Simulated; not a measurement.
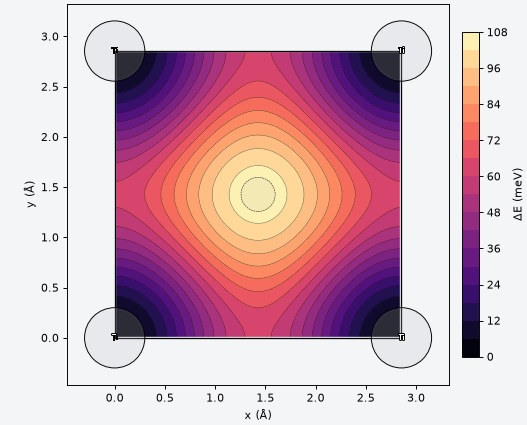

Cl on a Ti(100) slab cut from the Fm-3m phase, its upper half relaxed before the scan (12 atoms of substrate and one adsorbate in a 2 × 2 cell). Cl is moved over the surface cell at a fixed height above a rigid substrate; the origin of the map has the adsorbate above Ti9; the height is held at 3.00 Å. Places are given modulo a cell vector. The map is drawn in real space over the plane of the surface. The scan uses a 6 × 6 grid; 10 points were computed and 26 follow by symmetry. Places are given in fractions of the 1 × 1 surface cell. All energies are given in meV relative to the lowest grid point. The runs have no spin polarisation, so an open-shell adsorbate far from the surface lies too high. At a fixed height the lowest place need not be the adsorption site. This map comes from DFT PBE+D3(BJ), scalar-relativistic, plane waves, PAW. Settings: cutoff 420 eV, k-mesh 5×5×1, gaussian smearing 0.1 eV, no spin polarisation.

In the figure: filled contours, labelled circles for the atoms of the top layer and small ones for the second layer, the outline of one cell of the plane. Between grid points the surface is interpolated.

The lowest grid point is at the top site over a surface Ti atom, (0/6, 0/6) of the cell vectors. No other kind of well shows on this grid. The highest grid point, a fourfold hollow over a second-layer Ti atom, (3/6, 3/6) of the cell vectors, lies 106 meV above the lowest. On the interpolated surface the easiest way out of the lowest well to its copy in the next cell or period passes a barrier of about 61 meV. At the lowest point the adsorbate has 1 Ti at 3.00 Å as nearest neighbours, at the highest 4 Ti at 3.62 Å.

The scan is repeated with another setting: the height is held at 2.20 Å; all else is set up alike.

> How does the landscape change?

The minimum (interpolated where it lies between grid points) moves from the top site over a surface Ti atom, (0/6, 0/6) of the cell vectors to a fourfold hollow over a second-layer Ti atom, (3/6, 3/6) of the cell vectors. The highest place moves from a fourfold hollow over a second-layer Ti atom, (3/6, 3/6) of the cell vectors to the top site over a surface Ti atom, (0/6, 0/6) of the cell vectors. The span from the lowest to the highest grid point grows from 106 to 356 meV. The easiest pass out of the lowest well goes from about 61 to about 37 meV on the interpolated surfaces. In the new map: at the lowest point the adsorbate has 4 Ti at 2.99 Å as nearest neighbours, at the highest 1 Ti at 2.20 Å.

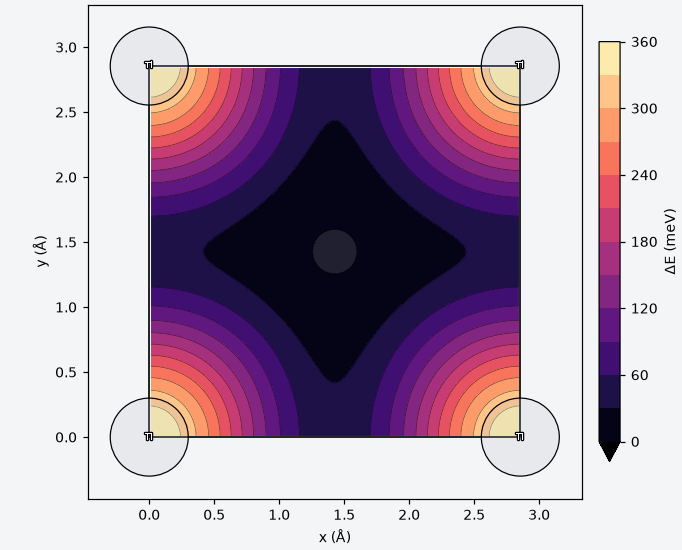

The map after the change, on a colour scale of its own. The picture shows filled contours, labelled circles for the atoms of the top layer and small ones for the second layer, the outline of one cell of the plane. Between grid points the surface is interpolated.

PAW datasets: the set soft_1.

Two timed runs behind this (inputs of 13 atoms) took 15 min of wall time each, on 2 threads of Intel Xeon at 2.5 GHz (Skylake/Cascade Lake). Launch command: `dft run input.yaml --threads 2 --pin off --max-ram 6144MiB --backend cpu --events-out ev --progress --plain --runs-dir out`. The hosts were shared, so the times are rough. The program was a development build.
